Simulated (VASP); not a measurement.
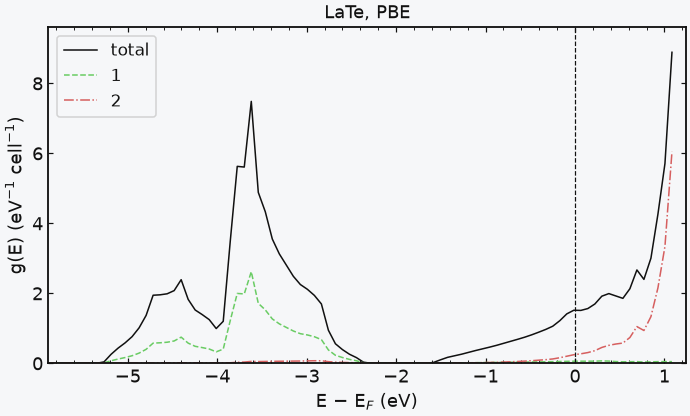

Density of states. Energies are counted from the Fermi level. The partial curves are projected inside the PAW spheres; the rest of the total lies in parts that aren't drawn and between the spheres.

System: rocksalt LaTe, space group Fm-3m (No. 225), 2 atoms in the primitive cell; cubic a = 6.422 Å.

VASP; PBE, VASP PAW PBE potentials, release 64 (La, Te), no spin polarisation, no spin-orbit coupling, 10×10×10 k mesh in the self-consistent step, 520 eV cutoff, Fermi-Dirac smearing of 0.08 eV.

### The numbered curves are projections. Which is which? The candidates: La f, Te p.

1 is Te p; 2 is La f.

### Metal or insulator, and how many states lie at the Fermi level?

It is a metal. The density of states at the Fermi level is about 1.4 per eV and cell (mean within 0.25 eV), or 0.71 per atom.

The density of states was taken on a 15×15×15 mesh with the tetrahedron method. Spin-orbit coupling is left out, which matters for La and Te.

The VASP run behind this (2 atoms in its input) took 6.1 min (wall time) on one MPI rank of AMD EPYC 9R45 (Zen 5). Command: `mpirun -np 1 vasp_std > vasp.out`. The host was shared with other jobs.
